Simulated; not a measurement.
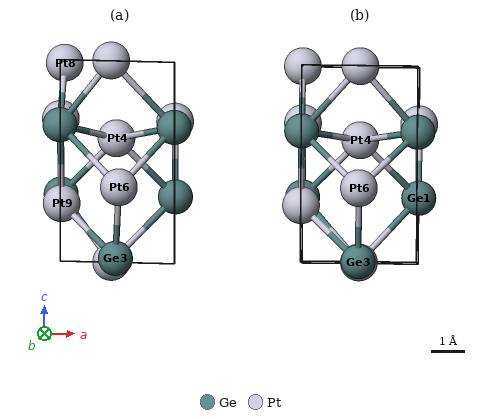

The structure of solid GePt$_{2}$ (set up in P1) (coarse preliminary run) before (left) and after (right) a relaxation, at one scale.

A ball-and-stick model of the cell of the calculation, reduced to other axes, seen along the b axis. Lengths and directions refer to the drawn axes.

Computed with an electronic-structure code, DFT PBE, scalar-relativistic, plane waves, PAW.

The input:
```yaml
crystal:
  lattice:
    - [0.0509634782, 0.001359706, 3.4712534633]
    - [7.0609138597, -0.0616556048, 0.0978761123]
    - [-3.5838522499, 5.9719788205, -0.0466765733]
  atoms:
    - { symbol: Ge, position: [-0.0086379078, 0.6641951962, 0.33152179] }
    - { symbol: Ge, position: [0.0024379345, 0.345240395, 0.6682250572] }
    - { symbol: Ge, position: [0.5168015219, 0.0149555054, -0.0050920936] }
    - { symbol: Pt, position: [0.507294987, 0.6139846944, -0.0023639324] }
    - { symbol: Pt, position: [0.5536596867, 0.3844764549, 0.3826404286] }
    - { symbol: Pt, position: [0.4867539422, 1.0083734558, 0.6347670088] }
    - { symbol: Pt, position: [-0.0056767411, 0.9700437739, 0.2638935301] }
    - { symbol: Pt, position: [-0.0398768014, 0.7034244578, 0.7180949715] }
    - { symbol: Pt, position: [0.9872433779, 0.2953060665, 0.0083132398] }
basis:
  ecutwfc: 420
kpoints:
  mp_grid: { grid: [6, 6, 6] }
hamiltonian:
  xc: pbe
scf:
  occupations: { method: gaussian, width: 0.2 }
  lower_state_search: "off"
output:
  forces: true
  stress: true
  eigenvalues: true
relax:
  adjacent_minimum: "off"
  f_tol: 0.025
  max_steps: 60
  cell: { stress_tol: 0.25 }
```

Launched with:
```bash
dft run input.yaml --threads 1 --pin off --max-ram 2560MiB --backend cpu --events-out ev --progress --plain --runs-dir out
```

**What changed between the two?**

The run was cut off at its time limit before it had confirmed the relaxation, so the last structure need not be the relaxed one. After 3 geometry steps the energy has fallen by 0.759 eV per cell of the calculation. Largest force component: 1.7 eV/Å at the start, 0.033 eV/Å at the end. Pressure: −0.70 GPa at the start and −0.13 GPa at the end. Pt5 moves most relative to the cell: 0.20 Å roughly along [3 −1 0]. By element the largest moves are Pt 0.20 Å, Ge 0.13 Å. The volume changes by −1.8 %, with a 3.472 → 3.528 Å (+1.6 %), b 6.857 → 6.830 Å (−0.4 %), c 6.965 → 6.844 Å (−1.7 %), α 118.6° → 119.9°, β 90.8° → 89.9°, γ 90.9° → 90.0°. Some distances before and after: Ge3–Pt4 2.843 → 2.569 Å, Pt5–Pt8 2.668 → 2.907 Å, Ge2–Pt7 2.676 → 2.453 Å, Ge3–Pt8 2.829 → 2.636 Å. Among the angles between lasting bonds that change: Ge1–Pt8–Ge3 107.3° → 116.5°, Ge1–Pt7–Ge3 125.3° → 116.8°, Ge2–Pt8–Ge3 124.7° → 116.3°. The space group stays P1 (No. 1). Cost: 9.6 min on 1 thread of Intel(R) Xeon(R) Processor @ 2.70GHz (shared host), peak memory 1.2 GiB.
